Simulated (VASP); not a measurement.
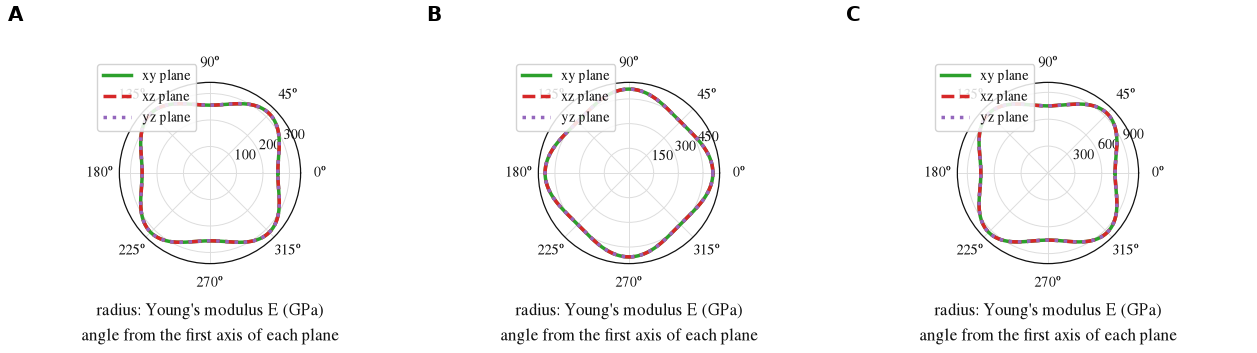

Each panel shows the Young's modulus as a function of direction in the xy, xz and yz planes for one of these solids: BAs, F-43m (No. 216), 13.3 Å³/atom; BN, F-43m (No. 216), 5.7 Å³/atom; ZrC, Fm-3m (No. 225), 12.4 Å³/atom.

Method: plane-wave DFT, no spin polarisation; elastic constants in Voigt order on the axes of the given cell (VASP 6.6.1). Level: LDA.

Q: Which panel belongs to which solid?

A: A is BAs (E along x, y, z: 256, 256, 256 GPa); B is ZrC (E along x, y, z: 510, 510, 510 GPa); C is BN (E along x, y, z: 749, 749, 749 GPa).

Run times: 3 timed runs behind this (inputs of 2 atoms) took 2.3 to 14 min of wall time each, on one MPI rank of various AMD EPYC and Intel Xeon processors. The hosts were shared, so the times are rough.
